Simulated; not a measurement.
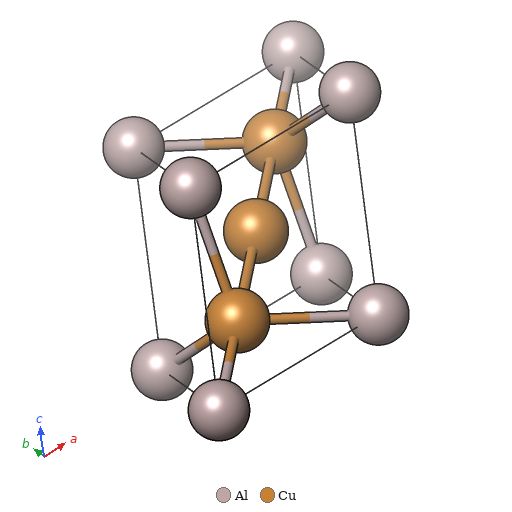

System: AlCu₃, space group Fm-3m (No. 225). The picture shows the cell.

The given structure:
```
CELL_PARAMETERS angstrom
0.00000 2.85000 2.85000
2.85000 0.00000 2.85000
2.85000 2.85000 0.00000
ATOMIC_POSITIONS crystal
Al 0.00000 0.00000 0.00000
Cu 0.50000 0.50000 0.50000
Cu 0.25000 0.25000 0.25000
Cu 0.75000 0.75000 0.75000
```

Calculation: harmonic phonon frequencies at the irreducible points of a q mesh with atoms at rest in the given cell, q in fractions of the reciprocal cell vectors, no long-range term at q = 0, imaginary frequencies are negative, the first points where there are many; plane waves with PAW datasets. Level: LDA, no spin polarisation.

| setting | value |
| --- | --- |
| wave cutoff | 420 eV |
| k mesh | 12×12×12 |
| occupations | Fermi–Dirac |
| smearing width | 0.15 eV |
| pressure | 0 GPa |
| phonon method | linear response |
| q mesh | 4×4×4 |

Predict the phonon frequencies at several wave vectors (in fractions of the reciprocal vectors of the given cell).

Imaginary modes appear at (0 0.25 −0.25) and (0 −0.5 −0.5), the softest at 35.9i cm⁻¹, so the structure is dynamically unstable. The highest mode among the wave vectors computed lies at 322.2 cm⁻¹, at (0 −0.5 −0.5).

```
           at  frequency (cm⁻¹)
      (0 0 0)               0.0
      (0 0 0)               0.0
      (0 0 0)               0.0
      (0 0 0)             166.4
      (0 0 0)             166.4
      (0 0 0)             166.4
      (0 0 0)             200.4
      (0 0 0)             200.4
      (0 0 0)             200.4
      (0 0 0)             305.6
      (0 0 0)             305.6
      (0 0 0)             305.6
   (0 0 0.25)              54.4
   (0 0 0.25)              54.4
   (0 0 0.25)             104.9
   (0 0 0.25)             137.8
   (0 0 0.25)             137.8
   (0 0 0.25)             149.9
   (0 0 0.25)             212.0
   (0 0 0.25)             214.3
   (0 0 0.25)             214.3
   (0 0 0.25)             307.9
   (0 0 0.25)             307.9
   (0 0 0.25)             309.4
   (0 0 -0.5)              87.0
   (0 0 -0.5)              87.0
   (0 0 -0.5)             103.4
   (0 0 -0.5)             103.4
   (0 0 -0.5)             135.3
   (0 0 -0.5)             150.9
   (0 0 -0.5)             215.1
   (0 0 -0.5)             222.6
   (0 0 -0.5)             222.6
   (0 0 -0.5)             310.2
   (0 0 -0.5)             310.2
   (0 0 -0.5)             314.3
(0 0.25 0.25)              84.5
(0 0.25 0.25)              84.5
(0 0.25 0.25)             110.7
(0 0.25 0.25)             110.7
(0 0.25 0.25)             120.1
(0 0.25 0.25)             165.4
(0 0.25 0.25)             197.6
(0 0.25 0.25)             221.4
(0 0.25 0.25)             221.4
(0 0.25 0.25)             304.8
(0 0.25 0.25)             311.8
(0 0.25 0.25)             311.8
(0 0.25 -0.5)              30.4
(0 0.25 -0.5)              87.1
(0 0.25 -0.5)              97.8
(0 0.25 -0.5)             144.5
(0 0.25 -0.5)             157.6
(0 0.25 -0.5)             166.8
(0 0.25 -0.5)             197.0
(0 0.25 -0.5)             211.8
(0 0.25 -0.5)             218.0
(0 0.25 -0.5)             309.5
(0 0.25 -0.5)             315.7
(0 0.25 -0.5)             318.1
```
(the first 60 of 96 rows)

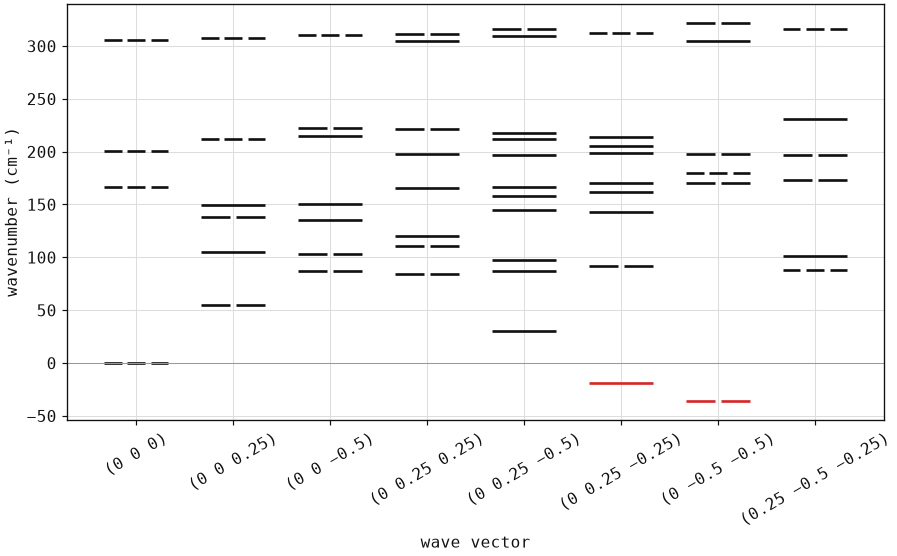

Imaginary frequencies are drawn as negative.

Limits of the calculation: metal sensitive to the k mesh; phonon interpolation lacks quadrupole term; vibrations at or below zero.

Run time: the LDA phonon run behind this took 34 min on 2 threads of Intel Xeon 6975P-C (Granite Rapids), with a peak memory of 4.6 GiB. Launch command: `dft run input.yaml --threads 2 --pin off --max-ram 6144MiB --backend cpu --events-out ev --progress --plain --runs-dir out`. The host was shared with other jobs. The program was a development build.
